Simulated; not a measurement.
## What a change does: single-point calculation on HfO₂

System: HfO₂ (R-3m, 3 atoms in the cell).
Method of run A: DFT r2SCAN, scalar-relativistic, plane waves, PAW, no spin polarisation.

The structure derives from an entry of the Crystallography Open Database. Text and figures count atoms from 1; the logs count them from 0 in places.

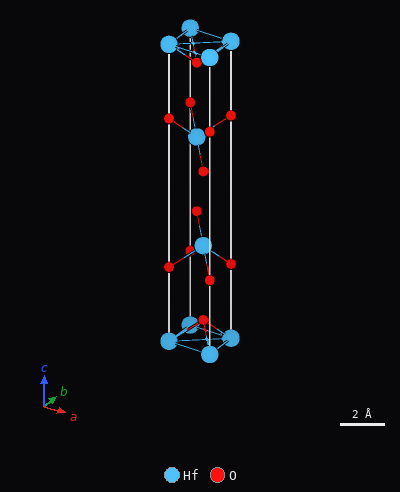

Fig. 1: The structure as given in the input (ball-and-stick view of the cell 3 times as large as that of the calculation, set on its symmetry axes, seen slightly off an axis). An atom can appear more than once, as a periodic image.

### Input, run A
```yaml
crystal:
  lattice:
    - [1.3532593968, 3.383148492, 3.383148492]
    - [3.383148492, 1.3532593968, 3.383148492]
    - [3.383148492, 3.383148492, 1.3532593968]
  atoms:
    - { symbol: Hf, position: [0.0, 0.0, 0.0] }
    - { symbol: O, position: [0.25, 0.25, 0.25] }
    - { symbol: O, position: [0.75, 0.75, 0.75] }
basis:
  ecutwfc: 500
kpoints:
  mp_grid: { grid: [8, 8, 8] }
hamiltonian:
  xc: r2scan
scf:
  occupations: { method: gaussian, width: 0.05 }
output:
  forces: true
  stress: true
  eigenvalues: true
```

Command:
```bash
dft run input.yaml --threads 1 --pin off --max-ram 2560MiB --backend cpu --events-out ev --progress --plain --runs-dir out
```

Hardware: 1 thread of Arm Neoverse V1, 24 GiB of memory available, shared host.

### Output, shortened to warnings, some set-up lines, iterations and results (run A)
```
Basis set: ecut = 500 eV, 845 PW (Γ), FFT grids on a1−a3, a2−a3, a3, exchange–correlation on 96×96×160 points (64 copies of the dense FFT grid, shifted against one another)
Symmetry: 12 space group operations
k-points: 65 of 512
Initial density: superposition of atomic densities (neutral atoms: chi_scale 0, normalization atom), corrected by the library's trained network
[...]
SCF iter   1: F=—  HF=-16873.564496 eV  |F-HF|=—  |Δ(HF+E_count)|=         —  Δρ=8.75e-3  dr2=2.71e-2  dr2_τ=2.14e-1  ethr=1.77e-3  ⟨swp⟩=5.9  Hψ=6236  notcnv=0
SCF iter   2: F=—  HF=-16873.629230 eV  |F-HF|=—  |Δ(HF+E_count)|=   6.47e-2  Δρ=4.42e-3  dr2=2.56e-3  dr2_τ=1.09e-3  ethr=7.14e-5  ⟨swp⟩=2.3  Hψ=3541  notcnv=0
SCF iter   3: F=—  HF=-16873.629122 eV  |F-HF|=—  |Δ(HF+E_count)|=   1.08e-4  Δρ=2.63e-3  dr2=7.82e-4  dr2_τ=1.71e-4  ethr=6.74e-6  ⟨swp⟩=2.0  Hψ=2712  notcnv=0
SCF iter   4: F=—  HF=-16873.629582 eV  |F-HF|=—  |Δ(HF+E_count)|=   4.60e-4  Δρ=1.07e-3  dr2=5.28e-4  dr2_τ=5.87e-5  ethr=2.06e-6  ⟨swp⟩=2.0  Hψ=2664  notcnv=0
SCF iter   5: F=—  HF=-16873.629511 eV  |F-HF|=—  |Δ(HF+E_count)|=   7.05e-5  Δρ=3.56e-4  dr2=3.89e-5  dr2_τ=8.11e-6  ethr=1.39e-6  ⟨swp⟩=2.0  Hψ=2430  notcnv=0
SCF iter   6: F=—  HF=-16873.629498 eV  |F-HF|=—  |Δ(HF+E_count)|=   1.27e-5  Δρ=9.47e-5  dr2=9.83e-7  dr2_τ=1.63e-7  ethr=1.02e-7  ⟨swp⟩=2.0  Hψ=2041  notcnv=0
SCF iter   7: F=-16873.629499 eV  HF=-16873.629499 eV  |F-HF|=6.80e-9  |Δ(HF+E_count)|=   9.91e-7  Δρ=1.23e-5  dr2=2.25e-8  dr2_τ=3.97e-9  ethr=2.63e-10  ⟨swp⟩=4.5  Hψ=7713  …
SCF 1 converged in 7 iterations: F = -16873.629499 eV  dr2 = 2.25e-8
SCF converged after 7 iterations
Free energy (F): -16873.629499 eV
Harris-Foulkes:  -16873.629499 eV  (|F-HF|=6.80e-9)
Internal energy: -16873.629499 eV  (E = F + TS)
E sigma→0 (E₀):  -16873.629499 eV
Fermi energy:    15.009886 eV
--- Per-component energies (eV) ---
  E_band       = -19.965351
  E_kinetic    = 789.410966
  E_local      = -7120.285044  (includes V_loc(G=0)·N_el)
  E_nonlocal   = -1149.608250
  E_hartree    = 3302.071534
  E_xc         = -434.865437
  E_vxc        = -511.243768  (∫ρ·V_xc dr)
  E_paw        = -7276.383795  (= ΣΔE_a)
  E_vpaw       = 1339.388939  (= ΣTr[D̂ρ^β])
  E_aug_tail   = 0.001793  (compensation charges beyond the density's cutoff)
  E_vtau       = 28.226202  (kinetic-family band-sum trace: ∫τ·v_τ [+ j·A + Jᵃ·Aᵃ] dr)
  E_ewald      = -4984.228906
  E_core_change = 0.257640  (= ΣΔE_core)
  E_smearing   = -0.000000  (= −TS)
  E_closure    = -0.000000  (closes the sum)
  Σ components = -16873.629499   (vs F -16873.629499, Δ=0.00e0)
--- Forces (eV/Å), atoms counted from 1 ---
  atom   1  Hf    -0.00000000    -0.00000000     0.00000000
  atom   2  O      0.65067246     0.65067246     0.65067246
  atom   3  O     -0.65067246    -0.65067246    -0.65067246
  max |Σ_I F_I| component: 1.11e-16 eV/Å
--- Stress (GPa, compression-positive) ---
       45.436860     -26.180454     -26.180454
      -26.180454      45.436860     -26.180454
      -26.180454     -26.180454      45.436860
  P = ⅓ Tr σ = 45.4369 GPa (454.369 kbar)
```

The input of run B differs as follows (lines with − go, lines with + come):
```diff
-    - [1.3532593968, 3.383148492, 3.383148492]
-    - [3.383148492, 1.3532593968, 3.383148492]
-    - [3.383148492, 3.383148492, 1.3532593968]
+    - [1.0000140832, 3.1429014044, 3.1429014044]
+    - [3.1429014044, 1.0000140832, 3.1429014044]
+    - [3.1429014044, 3.1429014044, 1.0000140832]
```

Predict how the results change.

With the same functional and potentials, run B lies 433.9 meV per atom lower. The gap on the mesh goes from 3.34 to 3.93 eV. The pressure goes from 45.44 to 31.59 GPa. The largest force goes from 1.127 to 0.440 eV/Å. The number of SCF iterations is the same. The plane waves at Γ go from 845 to 867.

### Output, shortened to warnings, some set-up lines, iterations and results (run B)
```
Basis set: ecut = 500 eV, 867 PW (Γ), FFT grids on a1−a3, a2−a3, a3, exchange–correlation on 96×96×144 points (64 copies of the dense FFT grid, shifted against one another)
Symmetry: 12 space group operations
k-points: 65 of 512
Initial density: superposition of atomic densities (neutral atoms: chi_scale 0, normalization atom), corrected by the library's trained network
[...]
SCF iter   1: F=—  HF=-16874.873038 eV  |F-HF|=—  |Δ(HF+E_count)|=         —  Δρ=8.34e-3  dr2=1.26e-2  dr2_τ=2.12e-1  ethr=1.77e-3  ⟨swp⟩=6.0  Hψ=6027  notcnv=0
SCF iter   2: F=—  HF=-16874.932123 eV  |F-HF|=—  |Δ(HF+E_count)|=   5.91e-2  Δρ=4.25e-3  dr2=4.39e-3  dr2_τ=9.47e-4  ethr=3.32e-5  ⟨swp⟩=2.1  Hψ=3517  notcnv=0
SCF iter   3: F=—  HF=-16874.931063 eV  |F-HF|=—  |Δ(HF+E_count)|=   1.06e-3  Δρ=3.10e-3  dr2=1.03e-3  dr2_τ=3.49e-4  ethr=1.15e-5  ⟨swp⟩=2.0  Hψ=2907  notcnv=0
SCF iter   4: F=—  HF=-16874.931088 eV  |F-HF|=—  |Δ(HF+E_count)|=   2.50e-5  Δρ=1.12e-3  dr2=3.09e-4  dr2_τ=4.38e-5  ethr=2.70e-6  ⟨swp⟩=2.0  Hψ=2436  notcnv=0
SCF iter   5: F=—  HF=-16874.931087 eV  |F-HF|=—  |Δ(HF+E_count)|=   1.77e-6  Δρ=1.87e-4  dr2=7.02e-6  dr2_τ=2.38e-6  ethr=8.14e-7  ⟨swp⟩=2.0  Hψ=2429  notcnv=0
SCF iter   6: F=—  HF=-16874.931080 eV  |F-HF|=—  |Δ(HF+E_count)|=   6.59e-6  Δρ=5.34e-5  dr2=4.36e-7  dr2_τ=8.65e-8  ethr=1.85e-8  ⟨swp⟩=2.0  Hψ=2474  notcnv=0
SCF iter   7: F=-16874.931080 eV  HF=-16874.931080 eV  |F-HF|=1.24e-8  |Δ(HF+E_count)|=   2.42e-7  Δρ=1.03e-5  dr2=1.12e-8  dr2_τ=4.45e-9  ethr=2.63e-10  ⟨swp⟩=5.9  Hψ=6849  …
SCF 1 converged in 7 iterations: F = -16874.931080 eV  dr2 = 1.12e-8
SCF converged after 7 iterations
Free energy (F): -16874.931080 eV
Harris-Foulkes:  -16874.931080 eV  (|F-HF|=1.24e-8)
Internal energy: -16874.931080 eV  (E = F + TS)
E sigma→0 (E₀):  -16874.931080 eV
Fermi energy:    15.995801 eV
--- Per-component energies (eV) ---
  E_band       = -8.218993
  E_kinetic    = 784.746572
  E_local      = -6553.855327  (includes V_loc(G=0)·N_el)
  E_nonlocal   = -1150.404160
  E_hartree    = 3024.804007
  E_xc         = -433.601302
  E_vxc        = -509.284035  (∫ρ·V_xc dr)
  E_paw        = -7274.852611  (= ΣΔE_a)
  E_vpaw       = 1342.955593  (= ΣTr[D̂ρ^β])
  E_aug_tail   = 0.002150  (compensation charges beyond the density's cutoff)
  E_vtau       = 28.013952  (kinetic-family band-sum trace: ∫τ·v_τ [+ j·A + Jᵃ·Aᵃ] dr)
  E_ewald      = -5272.028049
  E_core_change = 0.257640  (= ΣΔE_core)
  E_smearing   = -0.000000  (= −TS)
  E_closure    = -0.000000  (closes the sum)
  Σ components = -16874.931080   (vs F -16874.931080, Δ=0.00e0)
--- Forces (eV/Å), atoms counted from 1 ---
  atom   1  Hf    -0.00000000    -0.00000000     0.00000000
  atom   2  O      0.25395308     0.25395308     0.25395308
  atom   3  O     -0.25395308    -0.25395308    -0.25395308
  max |Σ_I F_I| component: 1.11e-16 eV/Å
--- Stress (GPa, compression-positive) ---
       31.591483     -12.919822     -12.919822
      -12.919822      31.591483     -12.919822
      -12.919822     -12.919822      31.591483
  P = ⅓ Tr σ = 31.5915 GPa (315.915 kbar)
```

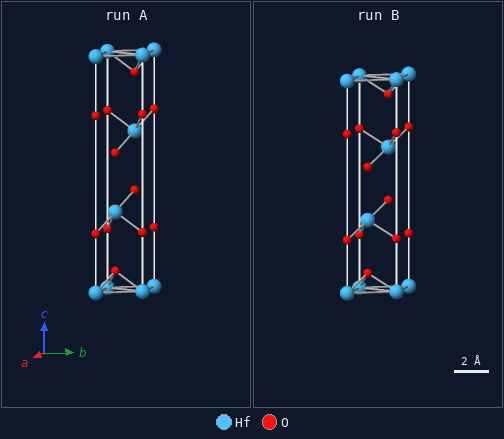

Fig. 2: The two input geometries at one scale (ball-and-stick view of the cell 3 times as large as that of the calculation, set on its symmetry axes, seen slightly off an axis). The atoms keep their places relative to the cell (all moves are under 0.005 Å). The drawn cell changes at constant volume: a = b 2.871 → 3.031 Å (+5.6 %), c 14.063 → 12.619 Å (−10.3 %). Among the contacts that change: Hf–Hf 2.871 → 3.031 Å, Hf–O 2.030 → 2.041 Å.

### The two runs side by side

| quantity | run A | run B |
| --- | --- | --- |
| outcome | converged | converged |
| free energy per atom (eV) | −5624.5432 | −5624.9770 |
| gap on the mesh (eV) | 3.34 | 3.93 |
| pressure (GPa) | 45.44 | 31.59 |
| largest force (eV/Å) | 1.127 | 0.440 |
| SCF iterations | 7 | 7 |
| irreducible k-points | 65 | 65 |
| plane waves at Γ | 845 | 867 |
| wall time (shared host) | 7.3 s | 6.7 s |

For both runs: Spin–orbit coupling is left out, which matters for Hf. For run A: The cell is under a pressure of 45 GPa at this level, so it is not at its volume of zero pressure. For run B: The cell is under a pressure of 32 GPa at this level, so it is not at its volume of zero pressure.
